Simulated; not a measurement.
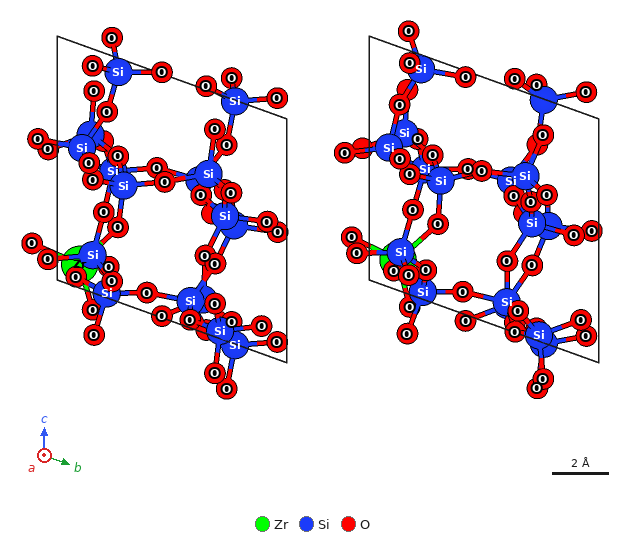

Two geometries of a defect cell of composition ZrSi₁₅O₃₂ (cell charge +1), drawn at one scale. One is the start of a relaxation, the other its converged end. The picture is a ball-and-stick view of the cell of the calculation, seen along the a axis.

Theory: DFT PBE, scalar-relativistic, plane waves, PAW. Settings: plane-wave cutoff 420 eV; k-point mesh 2 × 2 × 2; occupations gaussian; smearing width 0.01 eV; mesh shifted by (0.5, 0.5, 0.5); collinear spin; atoms relaxed in a fixed cell; force threshold 0.025 eV/Å; at most 45 steps.

### Which geometry has the lower energy?

The right one is the relaxed one. Case: Zr on a Si site (a), charge +1, atoms relaxed at the host's cell. After 18 accepted moves (20 points after the start) the energy has fallen by 85.7 meV per cell of the calculation. Largest force component: 0.26 eV/Å at the start, 0.025 eV/Å at the end. The line search rejected the trial steps at points 7, 17 of the run, counted from 0. The largest moves, 0.76 Å, are those of O atoms. By element the largest moves are O 0.76 Å, Si 0.50 Å, Zr 0.39 Å. The cell doesn't change. Some distances before and after: O–Zr 1.947 → 1.964 Å, O–Si 1.618 → 1.630 Å. Bond angles that change, for instance: Si–O–Si 156.0° → 171.2°, Si–O–Si 138.4° → 150.7°, Si–O–Si 160.0° → 150.5°.

Limits of the set-up: the cell is charged, on a uniform background, and energies carry no finite-size correction.

Cost: the PBE relaxation behind this (48 atoms in its input) took 32 min (wall time) on 4 threads of Arm Neoverse V1, with a peak memory of 2.9 GiB. The command was `dft run input.yaml --threads 4 --pin off --max-ram 10240MiB --backend cpu --events-out ev --progress --plain --runs-dir out`. The machine was shared with other jobs. The program was a development build.
